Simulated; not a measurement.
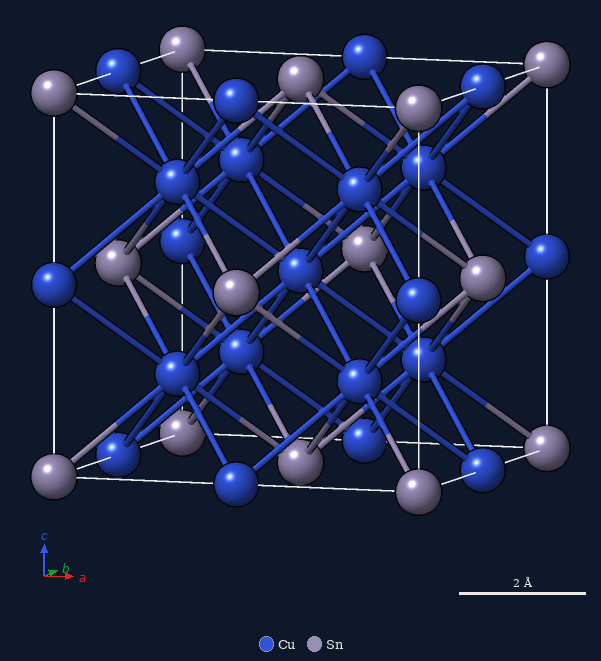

Phonons of solid Cu3Sn, at the zone centre. The picture is a ball-and-stick view of the conventional cell (4 times the calculation's cell), seen slightly off an axis. Lengths and directions refer to the drawn axes.

Method: DFT PBE, scalar-relativistic, plane waves, PAW. Set-up: plane-wave cutoff 420 eV; k-point mesh 14 × 14 × 14; occupations fermi dirac; smearing width 0.15 eV; no spin polarisation.

The frequencies depend somewhat on the k-mesh and the smearing.

### Give the spectrum at this point.

The calculation's cell holds 4 atoms, so there are 9 optical modes, in 3 levels. The optical modes span 2T₁u + T₂g. No level is unstable.

```
level  symmetry  frequency (cm⁻¹)         activity
    1       T₁u               112  infrared-active
    2       T₂g               120     Raman-active
    3       T₁u               173  infrared-active
```

In this calculation the crystal has no gap, so free carriers would screen its infrared response.

The modes drawn as arrows (one member of each degenerate set):

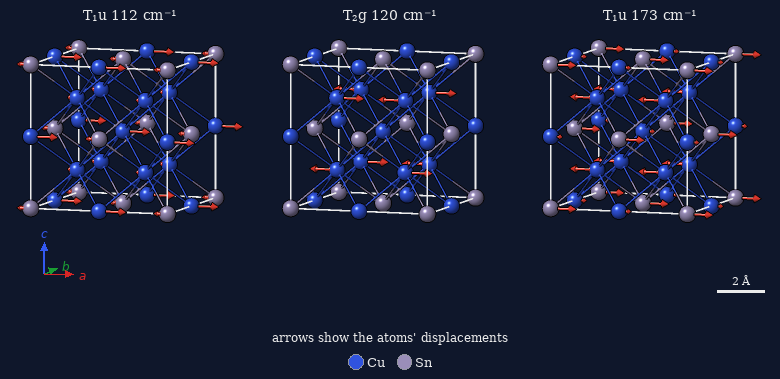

The PBE phonon run behind this took 2.4 min on one thread of Intel Xeon 6975P-C (Granite Rapids), with a peak memory of 1.9 GiB. Launch command: `dft run input.yaml --threads 1 --pin off --max-ram 2560MiB --backend cpu --events-out ev --progress --plain --runs-dir out`. The host was shared, and the program was a development build.
